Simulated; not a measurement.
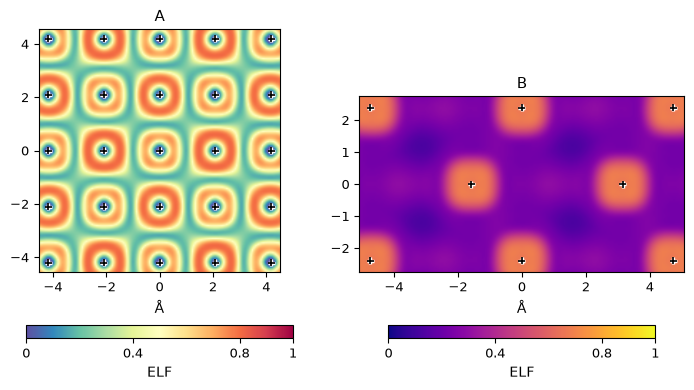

The electron localisation function of 2 systems, each on a plane through atoms (crosses mark nuclei in the plane).

Level of theory: DFT PBEsol, scalar-relativistic, plane waves, PAW.

System 1: Pt, the (100) plane of the conventional cell. Space group Cmcm; a structure from a database of computed crystals, not necessarily the ambient phase; changed on purpose from its base cell (strain +0.0100 x Voigt [1, -1, 0, 0, 0, 0], atoms carried along); computed pressure about −11 GPa in this cell.

```
Pt
1.0
     2.78827    0.00000    0.00000
     0.00000    4.73380    0.00000
     0.00000    0.00000    4.79213
Pt
4
Direct
  0.50000 0.16667 0.75000
  0.00000 0.66667 0.75000
  0.00000 0.33333 0.25000
  0.50000 0.83333 0.25000
```

System 2: W$_{3}$N$_{4}$, the (010) plane of the conventional cell. Space group P4/mmm; changed on purpose from its base cell (strain +0.0050 x Voigt [0, 0, 1, 0, 0, 0], atoms carried along); computed pressure about −2 GPa in this cell.

**Match each panel to its system.**

Panel A is system 2, W$_{3}$N$_{4}$: the plane holds W and N. W–N (2.10 Å): the ELF peaks at about 0.80 in the valence shell of N, 0.6 Å from its nucleus, and is about 0.15 at the midpoint. Panel B is system 1, Pt: the plane holds Pt. Pt–Pt (2.87 Å): the ELF is about 0.25 at the midpoint; no localised pair shows between them.

Run times: of two timed runs behind this (PBEsol single point; inputs of 2 to 7 atoms), the shorter needed 13 s of wall time and the longer 41 s, on 1 to 2 threads of Intel Xeon at 2.5 GHz (Skylake/Cascade Lake) or Intel Xeon at 2.7 GHz. Launch command of the longer: `dft run input.yaml --threads 1 --pin off --max-ram 2560MiB --backend cpu --events-out ev --progress --plain --runs-dir out`. The hosts were shared, and the program was a development build.
